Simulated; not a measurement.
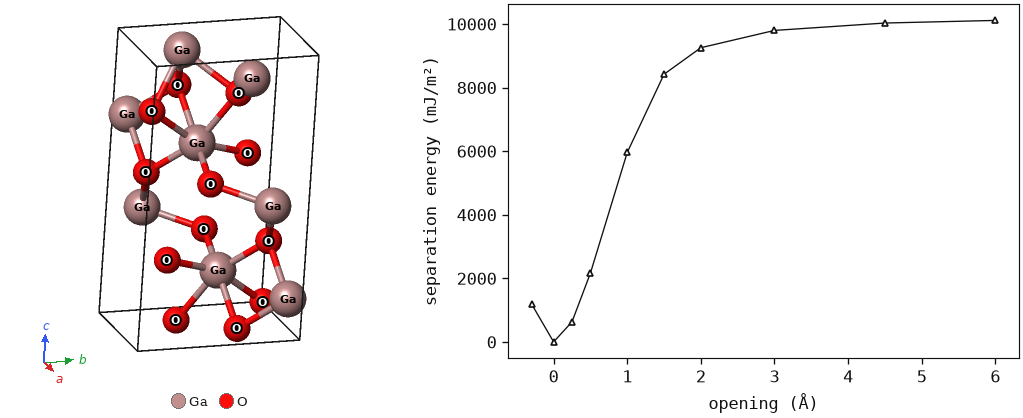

Plotted: separation energy against opening for Ga₂O₃, space group R-3c (No. 167). The cell is drawn beside the plot.

Structure:
```
CELL_PARAMETERS angstrom
-4.98460 0.00000 0.00000
-2.49230 -4.31679 0.00000
-2.49230 -1.43893 8.96133
ATOMIC_POSITIONS crystal
Ga 0.32230 0.32230 0.95405
Ga 0.82230 0.82230 0.45405
Ga 0.42770 0.42770 0.63785
Ga 0.92770 0.92770 0.13785
Ga 0.17770 0.17770 0.38785
Ga 0.67770 0.67770 0.88785
Ga 0.07230 0.07230 0.70405
Ga 0.57230 0.57230 0.20405
O 0.57137 0.87500 0.29595
O 0.07137 0.37500 0.79595
O 0.17863 0.57137 0.29595
O 0.67863 0.07137 0.79595
O 0.87500 0.17863 0.29595
O 0.37500 0.67863 0.79595
O 0.92863 0.62500 0.04595
O 0.42863 0.12500 0.54595
O 0.32137 0.92863 0.04595
O 0.82137 0.42863 0.54595
O 0.62500 0.32137 0.04595
O 0.12500 0.82137 0.54595
```

How it was computed, with an electronic-structure code: rigid opening of a crystal across a plane by lengthening cell vector c along the normal, one cut a cell, unrelaxed, by plane-wave density functional theory with PAW datasets, free energies less that of the undisturbed cell; scalar-relativistic. Level: r2SCAN, no spin polarisation.

```tsv
setting	value
wave cutoff	500 eV
k mesh	5×5×3
occupations	Gaussian
smearing width	0.05 eV
k shift	(0, 0, 0) (mesh steps)
start	relaxed
height of the cut	0 (fraction of cell vector c)
```

From this curve and the settings, what does the calculation give for the traction and gap on the k mesh at the same points?

The traction goes from −84 GPa at opening −0.30 Å to 0 GPa at 6.00 Å, not monotonically, with a high of 72 GPa at 0.50 Å. The gap on the k mesh is closed at 6 of the 10 points and is largest, 3.563 eV, at 0.00 Å.

```tsv
opening (Å)	traction (GPa)	gap on the k mesh (eV)
-0.30	-84	3.383
0.00	0	3.563
0.25	47	2.586
0.50	72	1.199
1.00	70	0.000
1.50	29	0.000
2.00	10	0.000
3.00	3	0.000
4.50	1	0.000
6.00	0	0.000
```

Keep in mind: gap closes along the scan on a mesh chosen for the insulator; no spin polarisation, a magnetic state may lie lower; odd k mesh can miss points on the zone edge.

Time and hardware: 10 of the runs behind this (r2SCAN single point; inputs of 20 atoms) took 13 to 76 s of wall time each (median 35 s), on 2 threads of AMD EPYC 9R45 (Zen 5). Launch command: `dft run input.yaml --threads 2 --pin off --max-ram 5120MiB --backend cpu --events-out ev --progress --plain --runs-dir out`. The hosts were shared, so the times are rough. The program was a development build.
